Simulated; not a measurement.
## Run report: HfS$_{2}$, geometry relaxation (part 1 of 2)

HfS$_{2}$ (3 atoms in the cell), computed with DFT r2SCAN, scalar-relativistic, plane waves, PAW, no spin polarisation.

The structure was made by swapping elements on the sites of another compound; it need not be a known phase. It belongs to a series of runs on one base structure; here: Sn -> Hf on all its sites, cell and atoms relaxed. Figures and captions count atoms from 1; the log counts them from 0 in places.

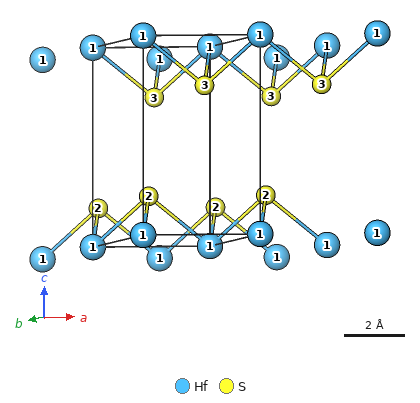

Figure 1. The starting structure (ball-and-stick view of the cell of the calculation, repeated 2 × 2 × 1, seen at an oblique angle; atoms are numbered from 1 in the order of the input).

### Summary

- outcome: converged
- space group (tolerance 0.01 Å): P-3m1 (164)
- electrons treated: 38
- free energy: −17550.0993 eV
- Fermi energy: 8.852 eV
- gap on the k-point mesh: 1.56 eV
- pressure: 0.11 GPa
- final volume: 69.86 Å³
- largest force (length of the vector) at the end: 0.012 eV/Å
- final cell: a = 3.652 Å, b = 3.652 Å, c = 6.047 Å, α = 90.00°, β = 90.00°, γ = 120.00°
- hardware: 1 thread of Intel Xeon (Granite Rapids), 192 GiB of memory available, shared host
- wall time: 24 s
- peak memory: 0.63 GiB

### Remarks

Spin–orbit coupling is left out, which matters for Hf.

### Input file
```yaml
crystal:
  lattice:
    - [3.9208673377, 0.0, 0.0]
    - [-1.9604336689, 3.3955707194, 0.0]
    - [0.0, 0.0, 6.6980129344]
  atoms:
    - { symbol: Hf, position: [0.0, 0.0, 0.0] }
    - { symbol: S, position: [0.3333333333, 0.6666666667, 0.2329656583] }
    - { symbol: S, position: [0.6666666667, 0.3333333333, 0.7670343417] }
basis:
  ecutwfc: 500
kpoints:
  mp_grid: { grid: [6, 6, 4] }
hamiltonian:
  xc: r2scan
scf:
  occupations: { method: gaussian, width: 0.1 }
output:
  forces: true
  stress: true
  eigenvalues: true
relax:
  adjacent_minimum: "off"
  f_tol: 0.05
  max_steps: 60
  cell: { stress_tol: 0.5 }
```

Run as:
```bash
dft run input.yaml --threads 1 --pin off --max-ram 2560MiB --backend cpu --events-out ev --progress --plain --runs-dir out
```

### What the program printed
```
Engine: dft, x86_64-unknown-linux-gnu
Pseudopotentials: kind: paw
Pseudopotential: Hf, paw, valence charge 26, recommended cutoff 500 eV (meta_gga), Hf.paw
Pseudopotential: S, paw, valence charge 6, recommended cutoff 500 eV (meta_gga), S.paw
Functional definition: r2SCAN
  parameter k0 = 0.174
  parameter k1 = 0.065
  parameter a1 = 4.9479
  exchange = r2scan_x(k0 = k0, k1 = k1, a1 = a1)
  correlation = r2scan_c
Crystal: 3 atoms, lattice volume = 89.175 Å³
Basis set: ecut = 500 eV, 2287 PW (Γ), exchange–correlation on 120×120×200 points (64 copies of the dense FFT grid, shifted against one another)
Bands: 23, of which v1, the nominal top of the filled ones, is band 19 counted from 1 (18 counted from 0)
Symmetry: 12 space group operations
Space group: P-3m1 (ITA 164), of the structure as read, at distance tolerance 4.5e-5 Å
k-points: 24 of 144
Non-local potential: Hf, projectors of the file, l = 0: 3, l = 1: 2, l = 2: 2, l = 3: 3
Non-local potential: S, projectors of the file, l = 0: 2, l = 1: 2, l = 2: 2
PAW form: soft (Blöchl's): semilocal exchange-correlation on the pseudo side does not see the compensation charge
PAW frozen core: Hf, regenerated for the run's functional (the file was generated under x = pbe(κ = 0.804, μ = 0.2195149727645171), c = pbe(β = 0.06672455060314922))
PAW frozen core: S, regenerated for the run's functional (the file was generated under x = pbe(κ = 0.804, μ = 0.2195149727645171), c = pbe(β = 0.06672455060314922))
PAW one-centre angular grid: Hf, 974 points (default); XC on 160 Gauss nodes
PAW one-centre angular grid: S, 302 points (default); XC on 160 Gauss nodes
Initial density: superposition of atomic densities (neutral atoms: chi_scale 0, normalization atom), corrected by the library's trained network
Initial wavefunctions: pseudopotential atomic-orbital guess
Functional: x = r2scan, c = r2scan; τ floored in thin density (d = 2e-4 eV/Å³)
SCF iter   1: F=—  HF=-17549.151713 eV  |F-HF|=—  |Δ(HF+E_count)|=         —  Δρ=5.86e-3  dr2=4.28e-2  dr2_τ=7.22e-2  ethr=1.77e-3  ⟨swp⟩=5.0  Hψ=2266  notcnv=0
preconditioner: auto → Resta (q_TF=auto, 2.367 Å⁻¹)  ε∞=4.2  [insulator: Δε(μ)=1.743 eV  Ē_g=12.003 eV  σ=0.100 eV  W_gap=1.00  n_scr=22 (ndim 8)  ℏωp=21.5 eV  f_vac=0.182  D(μ)=0.00/eV (n_scr^D=0)  ε∞_Penn≈4.2]
SCF iter   2: F=—  HF=-17549.145379 eV  |F-HF|=—  |Δ(HF+E_count)|=   6.33e-3  Δρ=2.92e-3  dr2=1.13e-2  dr2_τ=9.73e-4  ethr=1.13e-4  ⟨swp⟩=2.0  Hψ=1056  notcnv=0
SCF iter   3: F=—  HF=-17549.146315 eV  |F-HF|=—  |Δ(HF+E_count)|=   9.36e-4  Δρ=1.74e-3  dr2=2.47e-3  dr2_τ=2.55e-4  ethr=2.97e-5  ⟨swp⟩=2.0  Hψ=873  notcnv=0
SCF iter   4: F=—  HF=-17549.146736 eV  |F-HF|=—  |Δ(HF+E_count)|=   4.22e-4  Δρ=4.87e-4  dr2=3.41e-4  dr2_τ=2.94e-5  ethr=6.50e-6  ⟨swp⟩=2.0  Hψ=903  notcnv=0
SCF iter   5: F=—  HF=-17549.146761 eV  |F-HF|=—  |Δ(HF+E_count)|=   2.49e-5  Δρ=1.46e-4  dr2=2.55e-5  dr2_τ=6.93e-7  ethr=8.97e-7  ⟨swp⟩=2.8  Hψ=938  notcnv=0
SCF iter   6: F=—  HF=-17549.146794 eV  |F-HF|=—  |Δ(HF+E_count)|=   3.30e-5  Δρ=3.30e-5  dr2=2.14e-6  dr2_τ=9.54e-8  ethr=6.70e-8  ⟨swp⟩=2.0  Hψ=719  notcnv=0
SCF iter   7: F=-17549.146796 eV  HF=-17549.146796 eV  |F-HF|=2.50e-8  |Δ(HF+E_count)|=   1.35e-6  Δρ=7.99e-6  dr2=8.41e-8  dr2_τ=2.51e-9  ethr=2.63e-10  ⟨swp⟩=3.7  Hψ=2529  notcnv=0
SCF 1 converged in 7 iterations: F = -17549.146796 eV  dr2 = 8.41e-8
  greatest PAW one-centre occupation: 0.999 electrons in one spin orbital (limit 2), on the Hf atom at site 0 (counted from 0), in its partial waves of l = 3
relax step   1: F+E_penalty+E_count = -17549.14679556 eV  Δ(F+E_penalty+E_count) = +0.000e0 eV  max|allowed force component| = 2.194e0 eV/Å  Δτ_max = 0.0000 Å  P = -13.825 GPa  Ω = 89.175 Å³  (7 SCF iters, dr2 threshold 1.00e-7 eV, accepted)
Crystal: 3 atoms, lattice volume = 80.350 Å³
Basis set: ecut = 500 eV, 2027 PW (Γ), exchange–correlation on 120×120×200 points (64 copies of the dense FFT grid, shifted against one another)
Initial density: handed on by an earlier stage of this run
Initial wavefunctions: those handed on with the density
iter 1 solved again at ethr=8.43e-4 eV; its pass at ethr=3.10e-3 eV (dr2=3.21e-1 eV) is discarded
SCF iter   1: F=—  HF=-17549.716102 eV  |F-HF|=—  |Δ(HF+E_count)|=         —  Δρ=1.13e-2  dr2=3.24e-1  dr2_τ=5.29e-1  ethr=8.43e-4  ⟨swp⟩=1.0  Hψ=3291  notcnv=0
preconditioner: auto → Resta (q_TF=auto, 2.408 Å⁻¹)  ε∞=4.5  [insulator: Δε(μ)=1.676 eV  Ē_g=12.170 eV  σ=0.100 eV  W_gap=1.00  n_scr=22 (ndim 8)  ℏωp=22.7 eV  f_vac=0.209  D(μ)=0.00/eV (n_scr^D=0)  ε∞_Penn≈4.5]
SCF iter   2: F=—  HF=-17549.982011 eV  |F-HF|=—  |Δ(HF+E_count)|=   2.66e-1  Δρ=4.66e-3  dr2=2.68e-2  dr2_τ=4.95e-3  ethr=8.43e-4  ⟨swp⟩=2.4  Hψ=1053  notcnv=0
SCF iter   3: F=—  HF=-17549.978221 eV  |F-HF|=—  |Δ(HF+E_count)|=   3.79e-3  Δρ=2.48e-3  dr2=8.68e-3  dr2_τ=4.42e-4  ethr=7.07e-5  ⟨swp⟩=2.1  Hψ=1036  notcnv=0
SCF iter   4: F=—  HF=-17549.976905 eV  |F-HF|=—  |Δ(HF+E_count)|=   1.32e-3  Δρ=1.01e-3  dr2=1.19e-3  dr2_τ=7.33e-5  ethr=2.28e-5  ⟨swp⟩=2.0  Hψ=904  notcnv=0
SCF iter   5: F=—  HF=-17549.976989 eV  |F-HF|=—  |Δ(HF+E_count)|=   8.40e-5  Δρ=3.79e-4  dr2=1.08e-4  dr2_τ=5.88e-6  ethr=3.14e-6  ⟨swp⟩=2.0  Hψ=912  notcnv=0
SCF iter   6: F=—  HF=-17549.977079 eV  |F-HF|=—  |Δ(HF+E_count)|=   9.04e-5  Δρ=5.97e-5  dr2=2.62e-6  dr2_τ=8.64e-7  ethr=2.83e-7  ⟨swp⟩=2.2  Hψ=905  notcnv=0
SCF iter   7: F=—  HF=-17549.977084 eV  |F-HF|=—  |Δ(HF+E_count)|=   5.08e-6  Δρ=1.85e-5  dr2=3.01e-7  dr2_τ=9.88e-9  ethr=7.89e-10  ⟨swp⟩=7.0  Hψ=2941  notcnv=0
SCF iter   8: F=-17549.977085 eV  HF=-17549.977085 eV  |F-HF|=6.89e-8  |Δ(HF+E_count)|=   6.72e-7  Δρ=6.62e-6  dr2=3.97e-8  dr2_τ=2.36e-9  ethr=7.89e-10  ⟨swp⟩=5.4  Hψ=2378  notcnv=0
SCF 2 converged in 8 iterations: F = -17549.977085 eV  dr2 = 3.97e-8
  greatest PAW one-centre occupation: 0.998 electrons in one spin orbital (limit 2), on the Hf atom at site 0 (counted from 0), in its partial waves of l = 3
relax step   2: F+E_penalty+E_count = -17549.97708513 eV  Δ(F+E_penalty+E_count) = -8.303e-1 eV  max|allowed force component| = 5.733e-1 eV/Å  Δτ_max = 0.1972 Å  P = -0.950 GPa  Ω = 80.350 Å³  energy of the carried Pulay correction = +9.394e-4 eV  (8 SCF iters, dr2 threshold 3.00e-7 eV, accepted)
Crystal: 3 atoms, lattice volume = 73.427 Å³
Basis set: ecut = 500 eV, 1883 PW (Γ), exchange–correlation on 120×120×200 points (64 copies of the dense FFT grid, shifted against one another)
iter 1 solved again at ethr=5.34e-4 eV; its pass at ethr=3.10e-3 eV (dr2=2.03e-1 eV) is discarded
SCF iter   1: F=—  HF=-17550.200345 eV  |F-HF|=—  |Δ(HF+E_count)|=         —  Δρ=9.18e-3  dr2=2.10e-1  dr2_τ=2.28e-1  ethr=5.34e-4  ⟨swp⟩=1.1  Hψ=3214  notcnv=0
preconditioner: auto → Resta (q_TF=auto, 2.445 Å⁻¹)  ε∞=4.7  [insulator: Δε(μ)=1.412 eV  Ē_g=12.263 eV  σ=0.100 eV  W_gap=1.00  n_scr=22 (ndim 8)  ℏωp=23.7 eV  f_vac=0.159  D(μ)=0.00/eV (n_scr^D=0)  ε∞_Penn≈4.7]
SCF iter   2: F=—  HF=-17550.099246 eV  |F-HF|=—  |Δ(HF+E_count)|=   1.01e-1  Δρ=4.43e-3  dr2=2.78e-2  dr2_τ=2.27e-3  ethr=5.34e-4  ⟨swp⟩=2.0  Hψ=801  notcnv=0
SCF iter   3: F=—  HF=-17550.094419 eV  |F-HF|=—  |Δ(HF+E_count)|=   4.83e-3  Δρ=1.81e-3  dr2=5.28e-3  dr2_τ=2.66e-4  ethr=7.32e-5  ⟨swp⟩=2.0  Hψ=912  notcnv=0
SCF iter   4: F=—  HF=-17550.093344 eV  |F-HF|=—  |Δ(HF+E_count)|=   1.08e-3  Δρ=1.00e-3  dr2=1.25e-3  dr2_τ=4.93e-5  ethr=1.39e-5  ⟨swp⟩=2.0  Hψ=900  notcnv=0
SCF iter   5: F=—  HF=-17550.093415 eV  |F-HF|=—  |Δ(HF+E_count)|=   7.16e-5  Δρ=4.44e-4  dr2=2.39e-4  dr2_τ=5.89e-6  ethr=3.29e-6  ⟨swp⟩=2.0  Hψ=892  notcnv=0
SCF iter   6: F=—  HF=-17550.093520 eV  |F-HF|=—  |Δ(HF+E_count)|=   1.05e-4  Δρ=1.16e-4  dr2=1.34e-5  dr2_τ=1.44e-6  ethr=6.28e-7  ⟨swp⟩=2.2  Hψ=888  notcnv=0
SCF iter   7: F=—  HF=-17550.093530 eV  |F-HF|=—  |Δ(HF+E_count)|=   9.86e-6  Δρ=2.41e-5  dr2=4.45e-7  dr2_τ=5.38e-8  ethr=3.54e-8  ⟨swp⟩=2.0  Hψ=910  notcnv=0
SCF iter   8: F=-17550.093531 eV  HF=-17550.093531 eV  |F-HF|=4.93e-9  |Δ(HF+E_count)|=   3.60e-7  Δρ=4.92e-6  dr2=1.81e-8  dr2_τ=5.71e-10  ethr=7.89e-10  ⟨swp⟩=6.2  Hψ=2813  notcnv=0
SCF 3 converged in 8 iterations: F = -17550.093531 eV  dr2 = 1.81e-8
relax step   3: F+E_penalty+E_count = -17550.09353070 eV  Δ(F+E_penalty+E_count) = -1.164e-1 eV  max|allowed force component| = 5.314e-2 eV/Å  Δτ_max = 0.1340 Å  P = +0.600 GPa  Ω = 73.427 Å³  energy of the carried Pulay correction = +1.748e-3 eV  (8 SCF iters, dr2 threshold 3.00e-7 eV, accepted)
Crystal: 3 atoms, lattice volume = 73.556 Å³
Basis set: ecut = 500 eV, 1919 PW (Γ), exchange–correlation on 120×120×200 points (64 copies of the dense FFT grid, shifted against one another)
iter 1 solved again at ethr=4.88e-6 eV; its pass at ethr=3.10e-3 eV (dr2=1.85e-3 eV) is discarded
SCF iter   1: F=—  HF=-17550.095217 eV  |F-HF|=—  |Δ(HF+E_count)|=         —  Δρ=1.08e-3  dr2=1.92e-3  dr2_τ=3.44e-3  ethr=4.88e-6  ⟨swp⟩=2.0  Hψ=3175  notcnv=0
preconditioner: auto → Resta (q_TF=auto, 2.444 Å⁻¹)  ε∞=4.7  [insulator: Δε(μ)=1.612 eV  Ē_g=12.270 eV  σ=0.100 eV  W_gap=1.00  n_scr=22 (ndim 8)  ℏωp=23.7 eV  f_vac=0.161  D(μ)=0.00/eV (n_scr^D=0)  ε∞_Penn≈4.7]
SCF iter   2: F=—  HF=-17550.097080 eV  |F-HF|=—  |Δ(HF+E_count)|=   1.86e-3  Δρ=4.23e-4  dr2=1.16e-4  dr2_τ=2.93e-5  ethr=4.88e-6  ⟨swp⟩=2.0  Hψ=1004  notcnv=0
SCF iter   3: F=—  HF=-17550.097096 eV  |F-HF|=—  |Δ(HF+E_count)|=   1.65e-5  Δρ=2.06e-4  dr2=2.68e-5  dr2_τ=2.32e-6  ethr=3.05e-7  ⟨swp⟩=2.0  Hψ=903  notcnv=0
SCF iter   4: F=—  HF=-17550.097102 eV  |F-HF|=—  |Δ(HF+E_count)|=   5.52e-6  Δρ=9.63e-5  dr2=4.77e-6  dr2_τ=3.15e-7  ethr=7.04e-8  ⟨swp⟩=2.0  Hψ=900  notcnv=0
SCF iter   5: F=—  HF=-17550.097105 eV  |F-HF|=—  |Δ(HF+E_count)|=   3.67e-6  Δρ=2.21e-5  dr2=4.16e-7  dr2_τ=2.41e-8  ethr=1.26e-8  ⟨swp⟩=2.0  Hψ=953  notcnv=0
SCF iter   6: F=-17550.097105 eV  HF=-17550.097105 eV  |F-HF|=3.82e-9  |Δ(HF+E_count)|=   2.32e-7  Δρ=4.31e-6  dr2=1.29e-8  dr2_τ=2.27e-9  ethr=7.89e-10  ⟨swp⟩=5.1  Hψ=2428  notcnv=0
SCF 4 converged in 6 iterations: F = -17550.097105 eV  dr2 = 1.29e-8
relax step   4: F+E_penalty+E_count = -17550.09710545 eV  Δ(F+E_penalty+E_count) = -3.575e-3 eV  max|allowed force component| = 2.078e-2 eV/Å  Δτ_max = 0.0106 Å  P = -0.308 GPa  Ω = 73.556 Å³  energy of the carried Pulay correction = +1.732e-3 eV  (6 SCF iters, dr2 threshold 3.00e-7 eV, accepted)
Crystal: 3 atoms, lattice volume = 72.548 Å³
Basis set: ecut = 500 eV, 1847 PW (Γ), exchange–correlation on 120×120×200 points (64 copies of the dense FFT grid, shifted against one another)
iter 1 solved again at ethr=5.96e-6 eV; its pass at ethr=3.10e-3 eV (dr2=2.27e-3 eV) is discarded
SCF iter   1: F=—  HF=-17550.096927 eV  |F-HF|=—  |Δ(HF+E_count)|=         —  Δρ=1.31e-3  dr2=2.34e-3  dr2_τ=7.88e-3  ethr=5.96e-6  ⟨swp⟩=1.8  Hψ=3200  notcnv=0
preconditioner: auto → Resta (q_TF=auto, 2.450 Å⁻¹)  ε∞=4.8  [insulator: Δε(μ)=1.595 eV  Ē_g=12.271 eV  σ=0.100 eV  W_gap=1.00  n_scr=22 (ndim 8)  ℏωp=23.9 eV  f_vac=0.148  D(μ)=0.00/eV (n_scr^D=0)  ε∞_Penn≈4.8]
SCF iter   2: F=—  HF=-17550.099505 eV  |F-HF|=—  |Δ(HF+E_count)|=   2.58e-3  Δρ=7.13e-4  dr2=3.63e-4  dr2_τ=2.91e-5  ethr=5.96e-6  ⟨swp⟩=2.0  Hψ=1092  notcnv=0
SCF iter   3: F=—  HF=-17550.099562 eV  |F-HF|=—  |Δ(HF+E_count)|=   5.70e-5  Δρ=2.46e-4  dr2=6.71e-5  dr2_τ=5.87e-6  ethr=9.54e-7  ⟨swp⟩=2.2  Hψ=907  notcnv=0
SCF iter   4: F=—  HF=-17550.099559 eV  |F-HF|=—  |Δ(HF+E_count)|=   3.58e-6  Δρ=9.44e-5  dr2=8.91e-6  dr2_τ=6.43e-7  ethr=1.77e-7  ⟨swp⟩=2.0  Hψ=951  notcnv=0
SCF iter   5: F=—  HF=-17550.099558 eV  |F-HF|=—  |Δ(HF+E_count)|=   4.74e-7  Δρ=5.07e-5  dr2=3.05e-6  dr2_τ=6.33e-8  ethr=2.35e-8  ⟨swp⟩=2.2  Hψ=970  notcnv=0
SCF iter   6: F=-17550.099559 eV  HF=-17550.099559 eV  |F-HF|=1.50e-7  |Δ(HF+E_count)|=   1.09e-6  Δρ=1.40e-5  dr2=1.88e-7  dr2_τ=1.73e-8  ethr=7.89e-10  ⟨swp⟩=3.1  Hψ=2326  notcnv=0
the search or the solves at the SCF's close seem to have found levels that the self-consistency loop had missed (the run counts 1). By its estimate they hold under 1e-12 electrons; where the run keeps them, the occupations were computed again with them
SCF 5 converged in 6 iterations: F = -17550.099559 eV  dr2 = 1.88e-7
relax step   5: F+E_penalty+E_count = -17550.09955947 eV  Δ(F+E_penalty+E_count) = -2.454e-3 eV  max|allowed force component| = 2.333e-3 eV/Å  Δτ_max = 0.0200 Å  P = -0.271 GPa  Ω = 72.548 Å³  energy of the carried Pulay correction = +1.856e-3 eV  (6 SCF iters, dr2 threshold 3.00e-7 eV, accepted)
Crystal: 3 atoms, lattice volume = 69.856 Å³
Basis set: ecut = 500 eV, 1763 PW (Γ), exchange–correlation on 120×120×200 points (64 copies of the dense FFT grid, shifted against one another)
iter 1 solved again at ethr=4.74e-5 eV; its pass at ethr=3.10e-3 eV (dr2=1.80e-2 eV) is discarded
```
